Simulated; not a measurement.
Program: an electronic-structure code.

```
crystal:
  lattice:
    - [0.0, 2.8855, 2.8855]
    - [2.8855, 0.0, 2.8855]
    - [2.8855, 2.8855, 0.0]
  atoms:
    - { symbol: Gd, position: [0.0, 0.0, 0.0] }
    - { symbol: Se, position: [0.5, 0.5, 0.5] }
hamiltonian:
  xc: pbe
  pseudopotentials: { kind: paw }
basis:
  ecutwfc: 420
kpoints:
  mp_grid: { grid: [6, 6, 6] }
scf:
  occupations: { method: gaussian, width: 0.03 }
  lower_state_search: "off"
  algorithm: density_mixing
  max_iter: 70
  mixing: { algorithm: anderson, ndim: 1, beta: 0.7, preconditioner: kerker }
output:
  forces: true
  stress: true
```

Command:
```bash
dft run input.yaml --threads 2 --pin off --max-ram 5120MiB --backend cpu --events-out ev --progress --plain --runs-dir out
```

- system: GdSe (Fm-3m, 2 atoms in the cell)
- method: DFT, PBE, PAW, plane waves, scalar-relativistic; cutoff 420 eV, 6×6×6 k-mesh, Gaussian smearing of 0.03 eV, no spin polarisation

**Will this run converge, and how?**

Not converged after 70 iterations. The residual first climbs from 0.026. In the end the energy jumps back and forth between two values on alternate steps while the residual stays near 900, so the iteration is locked in a two-step cycle. Plain linear mixing keeps no history, and a step this large overcorrects the density each time, so the error isn't damped. This run used: linear mixing, beta 0.7, Kerker. The same cell with default SCF settings converged in 15 iterations.

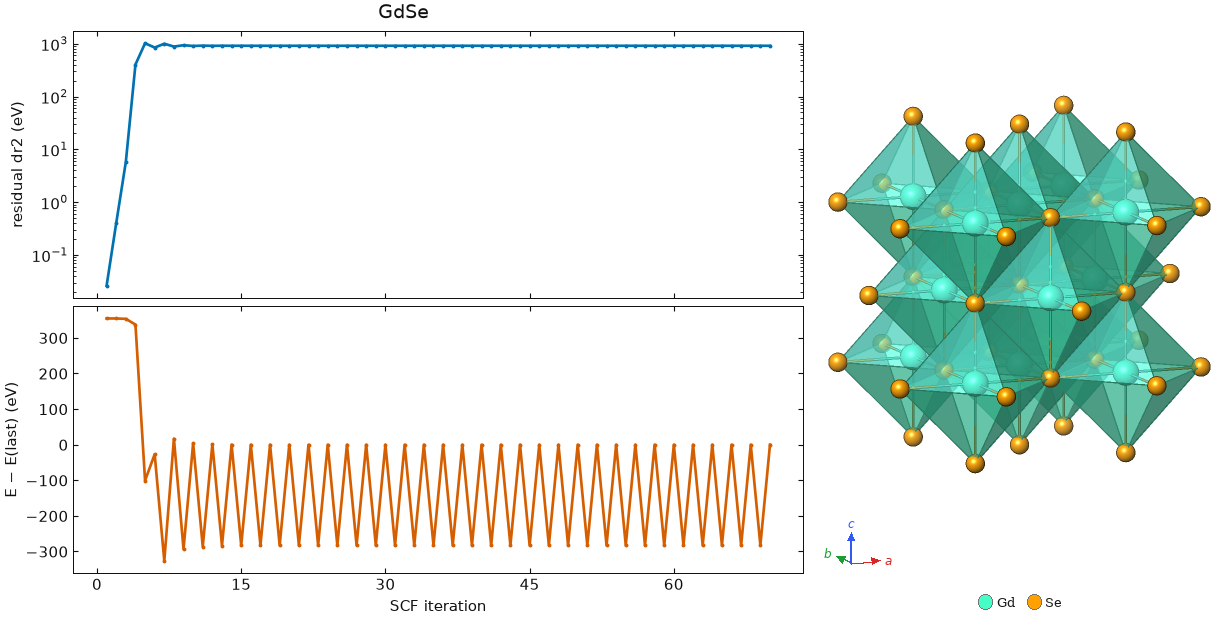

Beside the plot: the structure in its conventional cell.

SCF iterations of a calculation: density residual dr2, Harris–Foulkes energy less its last value. The starting density is a sum of atomic densities corrected by a trained network.

Run times: of two timed runs behind this (inputs of 2 atoms; 1 unconverged or failed), the shorter lasted 1.3 s of wall time and the longer 12 s, on 2 threads of Arm Neoverse V1. The hosts were shared with other jobs. The program was a development build.
